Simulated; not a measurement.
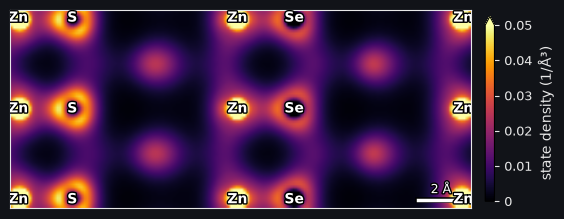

Zn2SeS. Density of the Kohn–Sham states from −5.5 to −3.6 eV about the valence-band maximum (the lower third of the upper valence band), scaled to one electron a cell: a map on the (11̄0) plane of the conventional cell.

Space group R3m; the calculation finds a residual pressure of about 2 GPa at this fixed cell. The cell comes from a database of computed structures, not from a measurement.

Theory: DFT PBE, scalar-relativistic, plane waves, PAW.

Core electrons are frozen (PAW), so the fields are smoothed inside the atomic spheres.

Question: What is the character of these states?

Answer: Projected on a minimal set of atomic orbitals (Löwdin), they are S 3p (30 %), Se 4p (25 %) and Zn 4s (25 %).
In space (atomic cells sized by Bader volumes) the density divides as Zn about 40 %, S about 30 % and Se about 30 %.

Run times: of two timed runs behind this (inputs of 4 atoms), the shorter needed 26 s of wall time and the longer 78 s, on one thread of Arm Neoverse V1. The hosts were shared, so the times are rough. The program was a development build.
